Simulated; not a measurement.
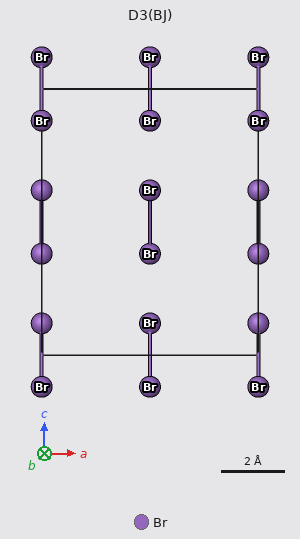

Solid Br (set up in Cmce), relaxed (cell and atoms) with several dispersion corrections. The picture shows the result with D3(BJ). Style: ball-and-stick. Shown: the conventional cell (2 times the calculation's cell), along the b axis. Lengths and directions refer to the drawn axes.

Computed with an electronic-structure code: PBE, built-in PAW. (plane-wave cutoff 420 eV; k-point mesh 7 × 7 × 3; occupations fermi-dirac; smearing width 0.05 eV; no spin polarisation; cell and atoms relaxed; force threshold 0.01 eV/Å)

```csv
dispersion correction,volume (Å³/atom),a (Å),b (Å),c (Å)
D3(BJ),31.049,6.981,4.150,8.573
D3(BJ)-ATM,?,?,?,?
D4,30.794,6.935,4.146,8.567
none,40.195,8.639,4.273,8.711
```

One row is withheld. What does the calculation give there?

Answer. With D3(BJ)-ATM the volume falls between D3(BJ) (31.049) and none (40.195). The calculation gives 31.365 Å³/atom (a = 7.026 Å, b = 4.162 Å, c = 8.580 Å). In order of volume: D4 < D3(BJ) < D3(BJ)-ATM < none; the spread is 30.5 %.

Whether another phase lies lower wasn't checked.

Limits of the set-up: without a dispersion correction the spacing of layers or molecules that only dispersion holds together is unreliable.

Time and hardware: 4 timed runs behind this (inputs of 4 atoms) needed 24 to 48 s of wall time each, on 2 threads of Arm Neoverse V1. Of these: PBE+D3(BJ) cell relaxation, 25 s; PBE+D4 cell relaxation, 28 s; PBE cell relaxation, 48 s. The times give a sense of scale, and aren't a controlled comparison. The hosts were shared with other jobs. The program was a development build.
